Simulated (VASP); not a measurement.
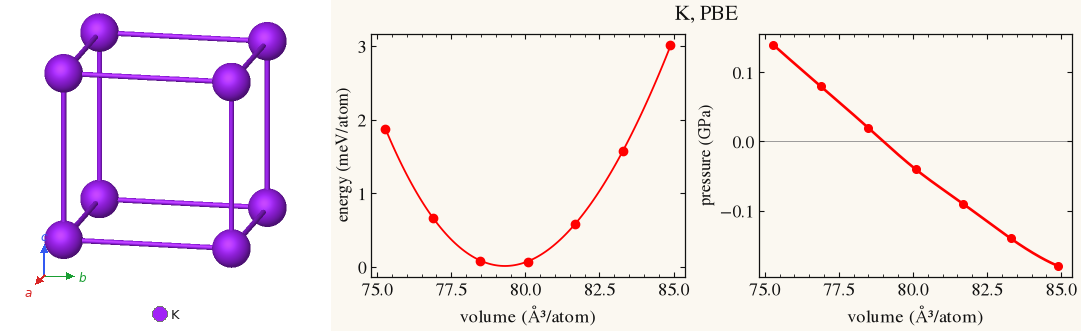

The picture above shows the energy and pressure against volume for K, space group Pm-3m (No. 221). The conventional cell is drawn beside the plot.

Structure:
```cif
data_structure
_symmetry_space_group_name_H-M 'P 1'
_symmetry_Int_Tables_number 1
_cell_length_a 4.3104
_cell_length_b 4.3104
_cell_length_c 4.3104
_cell_angle_alpha 90.000
_cell_angle_beta 90.000
_cell_angle_gamma 90.000
_cell_volume 80.09
loop_
_atom_site_label
_atom_site_type_symbol
_atom_site_fract_x
_atom_site_fract_y
_atom_site_fract_z
_atom_site_occupancy
K1 K 0.00000 0.00000 0.00000 1
```

How it was computed, with VASP 6.6.1: plane-wave DFT, no spin polarisation; energies at scaled volumes of the given cell, shape and fractions fixed, counted from the fit's minimum, third-order Birch-Murnaghan fit. Level: PBE.

```csv
setting,value
k mesh,6×6×6
occupations,Fermi–Dirac
smearing width,0.05 eV
potentials,"VASP PAW PBE potentials, recommended"
wave cutoff,520 eV
```

How stiff is the solid, and where is its volume at rest?

A third-order Birch–Murnaghan fit gives V0 = 79.31 Å³/atom, B0 = 2.7 GPa and B′ = 3.5.

Read off the course of the pressure.

It falls from 0.14 GPa at volume 75.28 Å³/atom to −0.18 GPa at 84.89 Å³/atom, and changes sign near 79.0 Å³/atom.

Wall time of the runs: PBE equation of state (7 runs), 12 s to 2 min each; PBE single point, 19 s. They ran on one MPI rank of AMD EPYC 7R43 (Zen 3). Launch command: `mpirun -np 1 vasp_std > vasp.out`. Each time covers all that its run computed. The hosts were shared with other jobs, which can slow a run.
